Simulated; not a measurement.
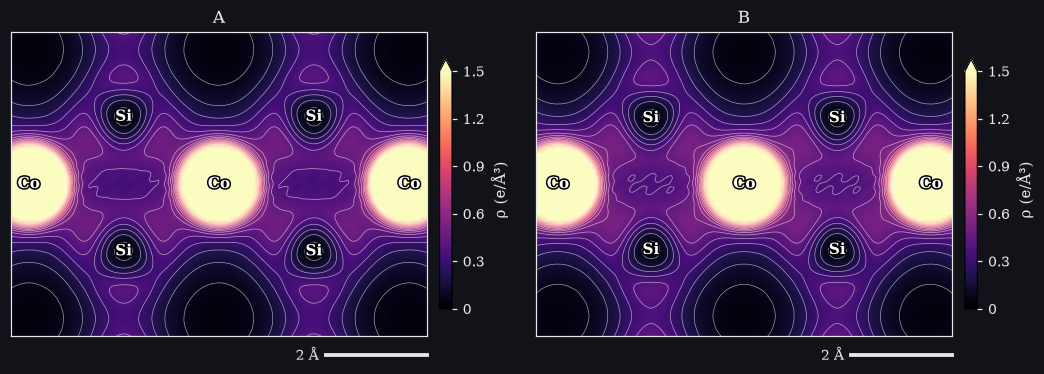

CoSi₂. The valence pseudo-density of two cells that differ in size, on the (101̄) plane of each (indices in the axes of the calculation cell), at one length scale and on one colour scale: A has 12.8 Å³ an atom and B 12.0.

All numbers below come from Kohn-Sham DFT of a periodic cell, PBEsol, built-in PAW.

In a PAW calculation such maps are meaningful between the atoms, not at the nuclei.

The larger cell:

```xyz
3
Lattice="0.0000 2.6780 2.6780 2.6780 0.0000 2.6780 2.6780 2.6780 0.0000" Properties=species:S:1:pos:R:3 pbc="T T T"
Co    0.0000    0.0000    0.0000
Si    4.0170    4.0170    4.0170
Si    1.3390    1.3390    1.3390
```

The smaller cell: a = 3.710 Å, b = 3.710 Å, c = 3.710 Å, α = 60.00°, β = 60.00°, γ = 60.00°.

What does the compression do to the bonding and the properties?

From the larger cell to the smaller, the shortest Co–Si contact goes from 2.32 to 2.27 Å, and the density at its midpoint from 0.49 to 0.53 e/Å³; the pressure goes from −4.4 to 8 GPa.

Wall time of the runs with 3 atoms in the input: PBEsol single point, 5.8 s; PBEsol band structure, 12 s. They ran on one thread of Intel Xeon at 2.3 GHz. This isn't a like-for-like benchmark. The hosts were shared, so the times are rough. The program was a development build.
